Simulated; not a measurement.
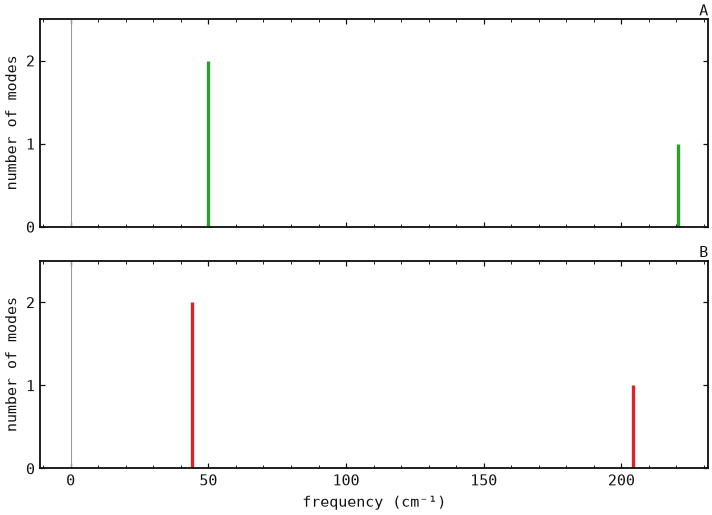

The figure compares two calculations of the zone-centre optical phonon frequencies (the three acoustic modes are left out). The first is for Pt, space group P6_3/mmc (No. 194).

The given structure:
```cif
data_structure
_symmetry_space_group_name_H-M 'P 1'
_symmetry_Int_Tables_number 1
_cell_length_a 2.6693
_cell_length_b 2.6693
_cell_length_c 4.5315
_cell_angle_alpha 90.000
_cell_angle_beta 90.000
_cell_angle_gamma 120.000
_cell_volume 27.96
loop_
_atom_site_label
_atom_site_type_symbol
_atom_site_fract_x
_atom_site_fract_y
_atom_site_fract_z
_atom_site_occupancy
Pt1 Pt 0.66667 0.33333 0.75000 1
Pt2 Pt 0.33333 0.66667 0.25000 1
```

Calculation: harmonic phonon frequencies at the zone centre with atoms at rest in the given cell, without the long-range term of polar modes, the three translations left out, imaginary frequencies are negative; plane waves with PAW datasets, Γ-centred k mesh. Level: LDA, no spin polarisation.

- wave cutoff: 420 eV
- k mesh: 18×18×10
- occupations: Fermi–Dirac
- smearing width: 0.15 eV
- pressure: 22 GPa
- phonon method: linear response

In the second, the cell is expanded by 2.9 % in volume, to 14.39 Å³/atom, with shape and atoms relaxed (pressure 11 GPa against 22).

Q: Which of A and B is the second calculation, and what did the change do?

A: B. The highest mode falls from 220.5 to 204.2 cm⁻¹ (−7.4 %) and the lowest optical mode falls from 49.9 to 44.0 cm⁻¹ (−12 %). The shift of the highest mode amounts to a Grüneisen parameter of 2.66.

For both, limits of the calculation: metal sensitive to the k mesh.

Cost: of two timed runs behind this (LDA phonon), the shorter took 88 s of wall time and the longer 89 s, on one thread of AMD EPYC 7R43 (Zen 3). Launch command: `dft run input.yaml --threads 1 --pin off --max-ram 3072MiB --backend cpu --events-out ev --progress --plain --runs-dir out`. The hosts were shared, and the program was a development build.
